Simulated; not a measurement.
The structure in question:

```
Si W
1.0
     6.58244    0.00000    0.00000
     0.00000    6.58244    0.00000
     0.00000    0.00000    3.27491
Si W
4 6
Direct
  0.13408 0.63408 0.00000
  0.86592 0.36592 0.00000
  0.63408 0.86592 0.00000
  0.36592 0.13408 0.00000
  0.50000 0.50000 0.00000
  0.00000 0.00000 0.00000
  0.65986 0.15986 0.50000
  0.34014 0.84014 0.50000
  0.15986 0.34014 0.50000
  0.84014 0.65986 0.50000
```

### Characterise the structure given above.

The material is Si₂W₃. Space group P4/mbm (No. 127), lattice primitive tetragonal. Atoms per cell: 10 (4 Si, 6 W). Neighbours within bonding distance: Si 9 and W 11 to 12 (mean 11.3). Some metal-metal contacts may not be counted.

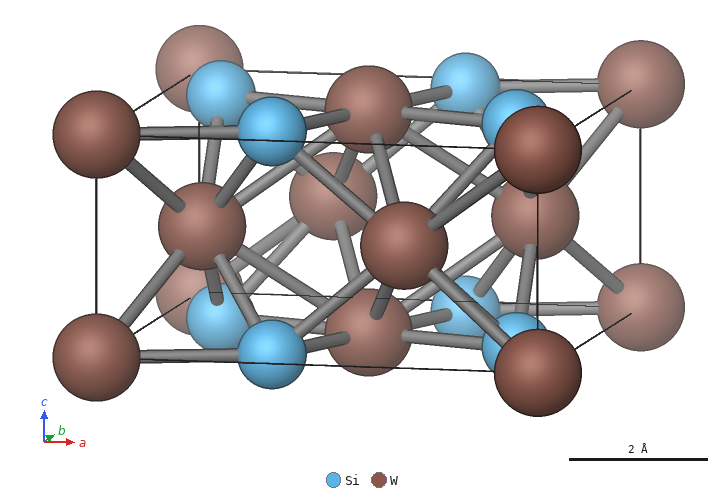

Structure drawing (ball-and-stick), viewed slightly off an axis. One conventional unit cell is framed, with atoms on its boundary repeated.

It derives from a structure listed in the Materials Project. Earlier steps of the study may have refined or changed the cell and positions. It was the input of a calculation with the program.

A run of the PBEsol single point behind this (10 atoms in its input) needed 49 s of wall time on 2 threads of AMD EPYC (Zen 3), with a peak memory of 0.71 GiB. The host was shared, so the time is rough. The program was a development build.
